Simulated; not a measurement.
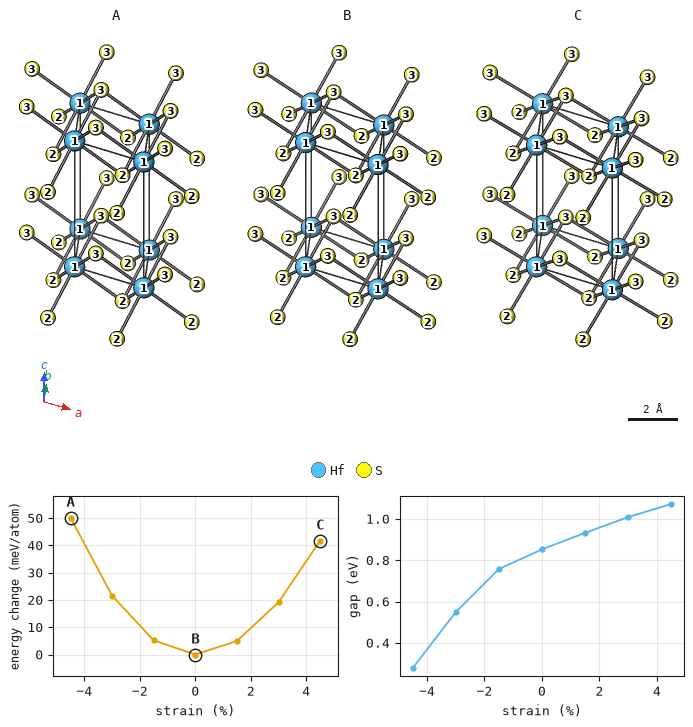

Members of a series of calculations on a crystal of HfS2 (set up in P-3m1), marked on the first curve. The picture is a ball-and-stick view of the cell of the calculation, seen from a free direction.

All numbers below come from DFT PBE+D3(BJ), scalar-relativistic, plane waves, PAW. Set-up: plane-wave cutoff 420 eV; k-point mesh 12 × 12 × 6; occupations gaussian; smearing width 0.02 eV; no spin polarisation.

Which kind of strain is it, and how does the structure respond?

Answer. Biaxial strain in the a–b plane, c and atoms relaxed. A (strain −4.5 %): energy change 50.2 meV/atom, volume 20.02 Å³ per atom, gap 0.28 eV. B (strain 0.0 %): energy change 0.0 meV/atom, volume 21.66 Å³ per atom, gap 0.85 eV. C (strain 4.5 %): energy change 41.7 meV/atom, volume 23.18 Å³ per atom, gap 1.07 eV. The rest compares A with C. The volume changes by +15.8 %, with a = b 3.444 → 3.768 Å (+9.4 %), c 5.847 → 5.655 Å (−3.3 %). Among the bonded contacts that change: Hf–S 2.507 → 2.576 Å.

Wall time of the runs with 3 atoms in the input, where recorded: PBE+D3(BJ) single point, 2.2 s on one thread of AMD EPYC 9R45 (Zen 5); PBE+D3(BJ) cell relaxation (6 runs), 31 to 52 s each on one thread of Arm Neoverse V2. Each time covers all that its run computed. The hosts were shared, so the times are rough. The program was a development build.
